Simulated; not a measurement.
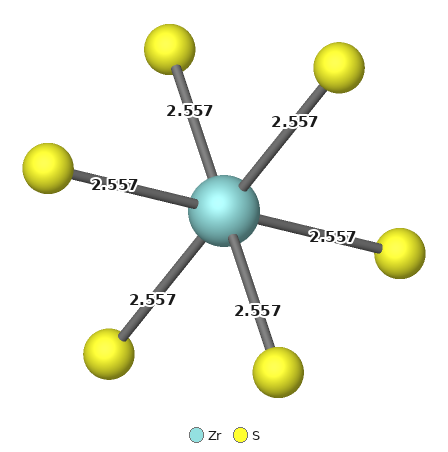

The surroundings of site Zr1 (at 0.000, 0.000, 0.000) in ZrS₂ (P-3m1, No. 164), with bond lengths in Å.

Source of the atomic positions: the geometry relaxed with DFT PBE+D3(BJ), scalar-relativistic, plane waves, PAW.

```
CELL_PARAMETERS angstrom
3.63511 0.00000 0.00000
-1.81755 3.14810 0.00000
0.00000 0.00000 5.72040
ATOMIC_POSITIONS crystal
Zr 0.00000 0.00000 0.00000
S 0.66667 0.33333 0.74473
S 0.33333 0.66667 0.25527
```

Bond valence s = exp((R0 − d)/b), R0 fitted to published crystal structures with b = 0.37 Å; R0 in Å: Zr4+–S 2.417.

Calculate the bond-valence sum of Zr1 from the bonds drawn.

6 × 0.685 = 4.11 v.u., against a formal valence of 4: overbonded (bonds short for this ion) by 0.11.

And over the whole structure?

| site | x, y, z | formal valence | bond-valence sum | difference |
| --- | --- | --- | --- | --- |
| Zr1 | 0.000, 0.000, 0.000 | +4 | 4.15 | 0.15 |
| S1 | 0.667, 0.333, 0.745 | −2 | 2.07 | 0.07 |

These sums include all anions within 5 Å. The global instability index (root mean square of the differences over all atoms) is 0.11 v.u.: moderate strain, common in real structures. Cells relaxed with PBE tend to have slightly long bonds, which would lower such sums; a cell held at other lengths needn't follow.

The PBE+D3(BJ) cell relaxation behind this (3 atoms in its input) took 5.4 s of wall time on one thread of Intel Xeon 6975P-C (Granite Rapids), with a peak memory of 0.43 GiB. Command: `dft run input.yaml --threads 1 --pin off --max-ram 2048MiB --backend cpu --events-out ev --progress --plain --runs-dir out`. The host was shared, so the time is rough. The program was a development build.
